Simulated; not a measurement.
## Run report: Hf2N, geometry relaxation (part 2 of 2)

Continued. System: Hf2N (9 atoms in the cell). Method: DFT PBEsol, scalar-relativistic, plane waves, PAW, no spin polarisation; cutoff 420 eV, 6×6×8 k-mesh, Gaussian smearing of 0.1 eV. The structure was made by swapping elements on the sites of another compound; it need not be a known phase. It belongs to a series of runs on one base structure; here: Ta -> Hf on all its sites, cell and atoms relaxed.

Geometry of the input (Å; fractional positions):
```
5.5295  0.0000  0.0000
-2.7648  4.7887  0.0000
0.0000  0.0000  5.0815
Hf 0.6678  0.6678  0.7470
Hf -0.0000  0.3322  0.7470
Hf 0.3322  0.0000  0.7470
Hf 0.3322  0.3322  0.2530
Hf 0.0000  0.6678  0.2530
Hf 0.6678  0.0000  0.2530
N  0.6667  0.3333  0.5000
N  0.3333  0.6667  0.5000
N  0.0000  0.0000  0.0000
```

## Output, continued
```
  k-point 0: bands = ["-40.2055", "-40.1312", "-40.1248", "-40.1248", "-40.1237", "-40.1237", "-9.5952", "-9.3046", "-9.1711", "-9.0740", "-9.0740", "-9.0400", "-9.0400", "-8.9314", "-8.9030", "-8.8983", "-8.8983", "-8.8554", "-8.8554", "-8.6563", "-8.6563", "-8.5409", "-8.5409", "-8.5060", "5.3650", "6.5079", "7.1718", "9.8336", "9.8427", "9.8427", "9.8526", "9.8527", "9.8599", "9.8599", "9.8636", "9.8701", "9.8701", "9.8799", "9.8799", "9.8838", "9.8851", "9.8851", "9.8999", "9.9001", "9.9001", "9.9039", "9.9039", "9.9050", "9.9050", "9.9125", "9.9125", "9.9154", "9.9154", "9.9175", "9.9247", "9.9309", "9.9309", "9.9331", "9.9331", "9.9350", "9.9350", "9.9352", "9.9409", "9.9409", "9.9420", "9.9523", "9.9619", "9.9803", "9.9818", "14.6395", "15.8790", "15.8790", "16.2903", "16.2903", "16.6230", "16.6230", "16.6599", "16.8741", "17.1807", "19.7043", "20.1976", "20.1976", "20.8627", "20.8627", "20.9170", "22.4964", "22.5126", "22.5287", "22.5287", "23.0680", "23.0680", "23.7728", "23.7728", "24.3804", "24.3804", "25.1792", "25.9851", "26.6041", "26.6041", "26.7801", "26.7801", "26.8518", "26.8518"]
  k-point 1: bands = ["-40.2027", "-40.1340", "-40.1248", "-40.1248", "-40.1236", "-40.1236", "-9.5625", "-9.2926", "-9.1563", "-9.1448", "-9.1448", "-9.0592", "-9.0592", "-8.9443", "-8.9200", "-8.8618", "-8.8618", "-8.8002", "-8.8002", "-8.6505", "-8.6505", "-8.5448", "-8.5448", "-8.5443", "5.4332", "6.5116", "7.1075", "9.8360", "9.8423", "9.8423", "9.8542", "9.8543", "9.8611", "9.8611", "9.8653", "9.8696", "9.8696", "9.8823", "9.8823", "9.8845", "9.8845", "9.8849", "9.8979", "9.8990", "9.8990", "9.9033", "9.9033", "9.9039", "9.9039", "9.9104", "9.9104", "9.9143", "9.9161", "9.9161", "9.9198", "9.9304", "9.9304", "9.9309", "9.9347", "9.9347", "9.9362", "9.9362", "9.9414", "9.9414", "9.9435", "9.9533", "9.9614", "9.9836", "9.9856", "14.6699", "15.5624", "15.5624", "16.4576", "16.4751", "16.4751", "16.7407", "16.7407", "16.8527", "17.4951", "19.8064", "20.2608", "20.2608", "20.8660", "20.8660", "20.8918", "22.2644", "22.2934", "22.2934", "22.5772", "23.2375", "23.2375", "23.9747", "23.9747", "24.3425", "24.3425", "25.1982", "25.5502", "26.5193", "26.5193", "26.7047", "26.7047", "26.9889", "26.9889"]
  k-point 2: bands = ["-40.1949", "-40.1420", "-40.1248", "-40.1248", "-40.1236", "-40.1236", "-9.4700", "-9.2593", "-9.2307", "-9.2307", "-9.1245", "-9.1245", "-9.1127", "-8.9800", "-8.9707", "-8.7802", "-8.7802", "-8.7285", "-8.7285", "-8.6487", "-8.6332", "-8.6332", "-8.5557", "-8.5557", "5.6242", "6.5202", "6.9255", "9.8420", "9.8420", "9.8421", "9.8586", "9.8590", "9.8640", "9.8640", "9.8695", "9.8701", "9.8701", "9.8793", "9.8793", "9.8872", "9.8872", "9.8877", "9.8923", "9.8937", "9.8937", "9.9009", "9.9009", "9.9051", "9.9051", "9.9057", "9.9098", "9.9098", "9.9107", "9.9206", "9.9206", "9.9218", "9.9285", "9.9285", "9.9335", "9.9335", "9.9364", "9.9364", "9.9452", "9.9452", "9.9455", "9.9548", "9.9606", "9.9879", "9.9964", "14.7517", "15.1806", "15.1806", "16.1844", "16.4313", "16.4313", "16.8020", "17.1333", "17.1333", "18.1024", "20.0806", "20.3942", "20.3942", "20.8016", "20.9096", "20.9096", "21.8723", "21.9497", "21.9497", "22.4335", "23.4052", "23.4052", "24.2814", "24.2814", "24.5672", "24.5672", "24.7384", "25.3035", "26.0377", "26.0377", "26.6506", "26.6506", "26.6536", "27.3787"]
  k-point 43: bands = ["-40.1594", "-40.1584", "-40.1584", "-40.1198", "-40.1189", "-40.1189", "-9.3767", "-9.3767", "-9.2172", "-9.1422", "-9.0656", "-9.0495", "-9.0495", "-9.0394", "-9.0394", "-8.8495", "-8.7892", "-8.7892", "-8.6783", "-8.6783", "-8.6459", "-8.6098", "-8.5813", "-8.5813", "6.3004", "6.3004", "6.5109", "9.8497", "9.8497", "9.8571", "9.8640", "9.8640", "9.8680", "9.8753", "9.8819", "9.8819", "9.8822", "9.8822", "9.8851", "9.8906", "9.8906", "9.8907", "9.8936", "9.8959", "9.8959", "9.9014", "9.9046", "9.9046", "9.9050", "9.9050", "9.9086", "9.9101", "9.9101", "9.9130", "9.9136", "9.9143", "9.9143", "9.9197", "9.9244", "9.9250", "9.9250", "9.9323", "9.9323", "9.9417", "9.9530", "9.9530", "9.9673", "9.9673", "9.9873", "14.7335", "15.0261", "15.0261", "16.3562", "16.3562", "16.9430", "16.9754", "17.2091", "17.2091", "18.6252", "19.1563", "19.1563", "19.6154", "19.9968", "19.9968", "21.0068", "21.0068", "21.3031", "23.0467", "23.0467", "23.6574", "24.7659", "25.0931", "25.0931", "25.6536", "25.6536", "25.7759", "25.9708", "26.3168", "26.3168", "26.5504", "26.5504", "26.9613", "26.9613"]
--- Relaxed structure (3 steps of the walk, 2 accepted, 1 SCFs on fresh bases) ---
  F+E_penalty+E_count = -94735.33144196 eV   max|allowed force component| = 3.068e-3 eV/Å   (the final SCF, on the basis selected at the relaxed cell)
  cell:  # Å, volume = 134.6916 Å³
    - [5.532979740057756, 0.0, 1.3854942710858759e-34]
    - [-2.766489870028878, 4.791701013514636, -6.927471355429379e-35]
    - [1.2732321002168982e-34, 0.0, 5.080325980573638]
  atoms:
    - { symbol: Hf, position: [0.6679061510337587, 0.6679061510337587, 0.7469645306737921] }
    - { symbol: Hf, position: [-2.7755575615628914e-17, 0.33209384896624133, 0.7469645306737921] }
    - { symbol: Hf, position: [0.3320938489662414, 1.6292037701362261e-37, 0.7469645306737921] }
    - { symbol: Hf, position: [0.3320938489662414, 0.33209384896624133, 0.2530354693262079] }
    - { symbol: Hf, position: [5.551115123125783e-17, 0.6679061510337587, 0.2530354693262079] }
    - { symbol: Hf, position: [0.6679061510337586, 1.6292037701362261e-37, 0.2530354693262079] }
    - { symbol: N, position: [0.6666666666666667, 0.3333333333333333, 0.5] }
    - { symbol: N, position: [0.3333333333333333, 0.6666666666666667, 0.5] }
    - { symbol: N, position: [3.474440712017808e-37, 3.7238943317399464e-37, -1.1853488253743314e-21] }
```

## Trajectory as extended XYZ (Å, eV, eV/Å), 4 frames, from step=1 to step=4
```
9
Lattice="5.5295 0.0000 0.0000 -2.7648 4.7887 0.0000 0.0000 0.0000 5.0815" Properties=species:S:1:pos:R:3:forces:R:3 step=1 energy=-94735.33121 pressure_GPa=0.22
Hf    1.8463    3.1979    3.7960    0.0078   0.0135   0.0037
Hf   -0.9185    1.5909    3.7960    0.0078  -0.0135   0.0037
Hf    1.8370    0.0000    3.7960   -0.0156   0.0000   0.0037
Hf    0.9185    1.5909    1.2855   -0.0078  -0.0135  -0.0037
Hf   -1.8463    3.1979    1.2855   -0.0078   0.0135  -0.0037
Hf    3.6926    0.0000    1.2855    0.0156   0.0000  -0.0037
N     2.7648    1.5962    2.5407    0.0000   0.0000   0.0000
N     0.0000    3.1925    2.5407    0.0000   0.0000   0.0000
N     0.0000    0.0000    0.0000    0.0000   0.0000   0.0000
9
Lattice="5.5384 0.0000 0.0000 -2.7692 4.7964 0.0000 0.0000 0.0000 5.0779" Properties=species:S:1:pos:R:3:forces:R:3 step=2 energy=-94735.33006 pressure_GPa=-0.24 accepted=F
Hf    1.8507    3.2055    3.7911   -0.0217  -0.0376   0.0240
Hf   -0.9185    1.5909    3.7911   -0.0217   0.0376   0.0240
Hf    1.8370    0.0000    3.7911    0.0435   0.0000   0.0240
Hf    0.9185    1.5909    1.2868    0.0217   0.0376  -0.0240
Hf   -1.8507    3.2055    1.2868    0.0217  -0.0376  -0.0240
Hf    3.7013    0.0000    1.2868   -0.0435   0.0000  -0.0240
N     2.7692    1.5988    2.5389    0.0000   0.0000   0.0000
N     0.0000    3.1976    2.5389    0.0000   0.0000   0.0000
N     0.0000    0.0000    0.0000    0.0000   0.0000   0.0000
9
Lattice="5.5330 0.0000 0.0000 -2.7665 4.7917 0.0000 0.0000 0.0000 5.0803" Properties=species:S:1:pos:R:3:forces:R:3 step=3 energy=-94735.33114 pressure_GPa=0.02
Hf    1.8478    3.2004    3.7948    0.0008   0.0013   0.0031
Hf   -0.9187    1.5913    3.7948    0.0008  -0.0013   0.0031
Hf    1.8375    0.0000    3.7948   -0.0016   0.0000   0.0031
Hf    0.9187    1.5913    1.2855   -0.0008  -0.0013  -0.0031
Hf   -1.8478    3.2004    1.2855   -0.0008   0.0013  -0.0031
Hf    3.6955    0.0000    1.2855    0.0016   0.0000  -0.0031
N     2.7665    1.5972    2.5402    0.0000   0.0000   0.0000
N     0.0000    3.1945    2.5402    0.0000   0.0000   0.0000
N     0.0000    0.0000    0.0000    0.0000   0.0000   0.0000
9
Lattice="5.5330 0.0000 0.0000 -2.7665 4.7917 0.0000 0.0000 0.0000 5.0803" Properties=species:S:1:pos:R:3:forces:R:3 step=4 energy=-94735.33144 pressure_GPa=0.02
Hf    1.8478    3.2004    3.7948    0.0008   0.0014   0.0031
Hf   -0.9187    1.5913    3.7948    0.0008  -0.0014   0.0031
Hf    1.8375    0.0000    3.7948   -0.0016   0.0000   0.0031
Hf    0.9187    1.5913    1.2855   -0.0008  -0.0014  -0.0031
Hf   -1.8478    3.2004    1.2855   -0.0008   0.0014  -0.0031
Hf    3.6955    0.0000    1.2855    0.0016   0.0000  -0.0031
N     2.7665    1.5972    2.5402    0.0000   0.0000   0.0000
N     0.0000    3.1945    2.5402    0.0000   0.0000   0.0000
N     0.0000    0.0000    0.0000    0.0000   0.0000   0.0000
```

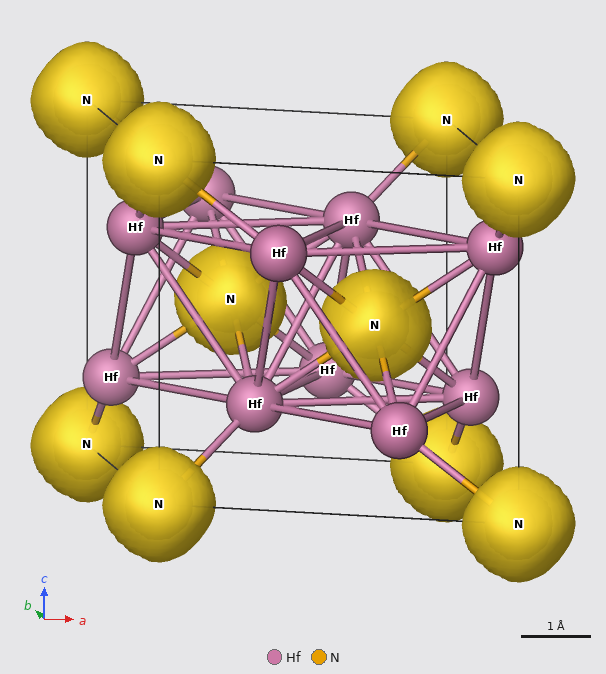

*Isosurface of the electron localisation function at 0.75 (yellow), seen slightly off an axis. Only the valence region is drawn (cores and ρ < 0.01 e/Å³ removed). Sticks mark near contacts. The outline is the cell set on symmetry axes.*

Profiles from the grid: Hf–N (2.23 Å): the ELF peaks at about 0.80 in the valence shell of N, 0.6 Å from its nucleus, and drops to about 0.15 between the two atoms; a polar contact without a shared pair, in a metal. Hf–Hf (3.11 Å): the ELF is about 0.20 at the midpoint; no localised pair between them. The plotted fields are those of the smooth pseudo-waves, so they aren't physical inside the PAW spheres.

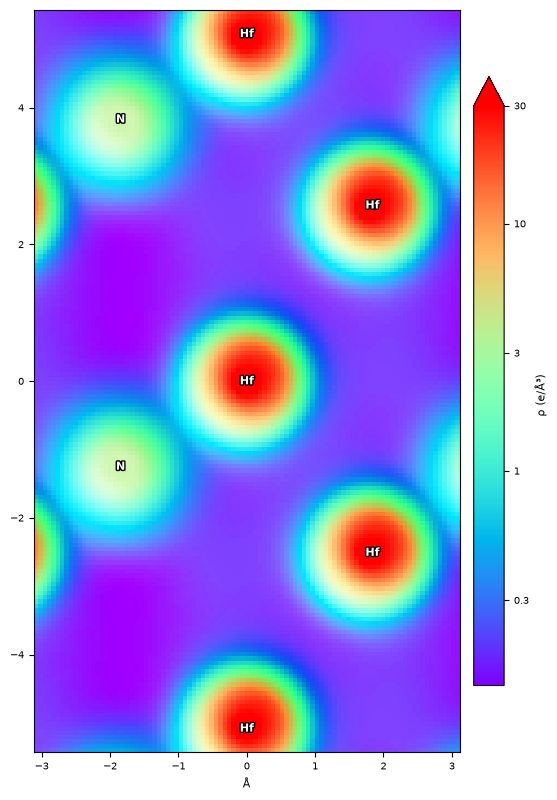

*Valence electron density on the (100) plane of the conventional cell.*

Atoms in the plane: Hf and N. Hf–N (2.23 Å): ρ is about 0.55 e/Å³ halfway. Hf–Hf (3.11 Å): ρ at the midpoint is about 0.2 e/Å³. Hf–Hf (3.16 Å): ρ at the midpoint is about 0.18 e/Å³. Away from the nuclei the density in this plane falls to 0.14 e/Å³ at its lowest.

## Key numbers

| quantity | value |
| --- | --- |
| outcome | converged |
| space group (tolerance 0.01 Å) | P-31m (162) |
| electrons treated | 171 |
| free energy | −94735.3314 eV |
| Fermi energy | 21.220 eV |
| gap on the k-point mesh | none (metallic) |
| pressure | 0.02 GPa |
| final volume | 134.69 Å³ |
| largest force (length of the vector) at the end | 0.003 eV/Å |
| final cell | a = 5.533 Å, b = 5.533 Å, c = 5.080 Å, α = 90.00°, β = 90.00°, γ = 120.00° |
| wall time | 78 s (CPU time 2.5 min) |
| peak memory | 0.84 GiB |

## Notes

Spin–orbit coupling is left out, which matters for Hf. The cell holds an odd number of electrons but the run has no spin polarisation.

Hardware used: 2 threads of virtual AMD Turin (Zen 5). The host was shared, and the program was a development build.
